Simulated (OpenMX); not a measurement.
## Pt: 7 runs along one coordinate

System: Pt (Fm-3m, 1 atom in the cell).
Method: Kohn-Sham DFT of a periodic cell, PBE, OpenMX 2013 PBE set, no spin polarisation (OpenMX 3.8.5).

The 7 runs differ only in the geometry, by an even scaling of the cell at fixed fractional positions. The structure derives from an entry of the Crystallography Open Database.

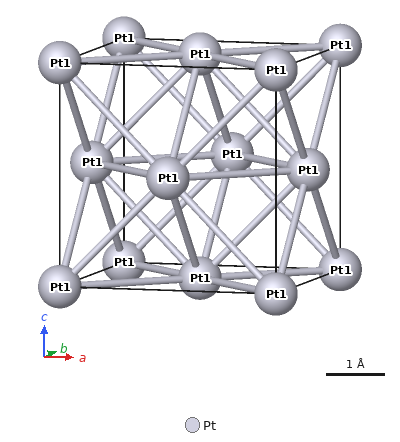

Figure 1. The structure of run 4 (ball-and-stick view of the cell 4 times as large as that of the calculation, set on its symmetry axes, seen slightly off an axis; atoms are numbered from 1 in the order of the input). An atom can appear more than once, as a periodic image.

**Input of run 4**
```
System.CurrrentDirectory             ./
System.Name                          Pt
DATA.PATH                            ./DFT_DATA13
level.of.stdout                      1
level.of.fileout                     0
Species.Number                       1
<Definition.of.Atomic.Species
  Pt  Pt7.0-s3p2d2f1         Pt_PBE13
Definition.of.Atomic.Species>

Atoms.Number                         1
Atoms.SpeciesAndCoordinates.Unit     FRAC
<Atoms.SpeciesAndCoordinates
    1  Pt    0.0000000000    0.0000000000    0.0000000000   8.000  8.000
Atoms.SpeciesAndCoordinates>

Atoms.UnitVectors.Unit               Ang
<Atoms.UnitVectors
     0.0000000000    1.9609000000    1.9609000000
     1.9609000000    0.0000000000    1.9609000000
     1.9609000000    1.9609000000    0.0000000000
Atoms.UnitVectors>

scf.XcType                           GGA-PBE
scf.SpinPolarization                 off
scf.ElectronicTemperature            580.226
scf.energycutoff                     400.0
scf.maxIter                          100
scf.EigenvalueSolver                 band
scf.Kgrid                            13 13 13
scf.Mixing.Type                      rmm-diisk
scf.Init.Mixing.Weight               0.05
scf.Min.Mixing.Weight                0.001
scf.Max.Mixing.Weight                0.3
scf.Mixing.History                   25
scf.Mixing.StartPulay                8
scf.criterion                        1.0e-8
scf.stress.tensor                    on
MD.Type                              nomd
```

Command:
```bash
openmx Pt.dat -nt 1 > Pt.std
```

Lattice vectors (Å) and fractional positions of run 4:
```
   0.000000    1.960900    1.960900
   1.960900    0.000000    1.960900
   1.960900    1.960900    0.000000
Pt  0.000000  0.000000  0.000000
```

Run 3 has the same physical settings and fractional positions; its lattice vectors (Å) are:
```
   0.000000    1.947739    1.947739
   1.947739    0.000000    1.947739
   1.947739    1.947739    0.000000
```

**Results, with one run withheld**

| run | volume per atom (Å³) | free energy per atom, from the lowest run given (meV) |
| --- | --- | --- |
| 1 | 14.175 | 156.34 |
| 2 | 14.477 | 97.96 |
| 3 | 14.778 | ? |
| 4 | 15.080 | 24.91 |
| 5 | 15.381 | 6.86 |
| 6 | 15.683 | 0.00 |
| 7 | 15.985 | 2.53 |

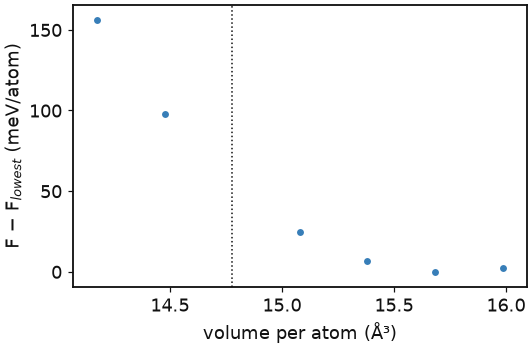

Figure 2. Free energy per atom of the runs given; the dotted line marks run 3.

What should run 3 give?

A cubic polynomial in V^(−2/3) (the Birch–Murnaghan form), fitted to the 6 runs given, misses them by at most 0.13 meV per atom. With x = V^(−2/3) − 0.16363 Å⁻², it reads F = 22.685 + 10353 x + 1.1755e+06 x² + 2.2397e+06 x³ (meV per atom). At run 3 it gives 54.76 meV per atom, and the run itself gives 55.02. The fit has its minimum at 15.747 Å³ per atom, where V d²F/dV² gives 262 GPa: the bulk modulus at this level, since symmetry fixes the shape and the positions.

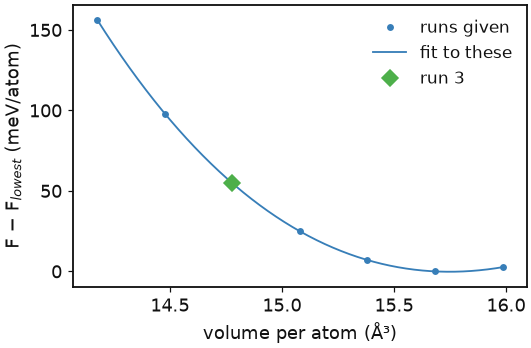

Figure 3. The fit and the withheld run.

**Some lines of the output (run 3)**
```
[...]
  Cell_Volume =     99.728415338768 (Bohr^3)
        Total energy (Hartree) at MD = 1
   kloop=0
   kloop=1
   kloop=1098
```

Notes: Spin–orbit coupling is left out, which matters for Pt. With a small basis of atomic orbitals these values can differ much from converged plane-wave results.

Cost: 7 timed runs behind this (PBE single point) needed 86 s to 2.2 min of wall time each (median 2 min), on one thread of Arm Neoverse V1. The hosts were shared, so the times are rough.
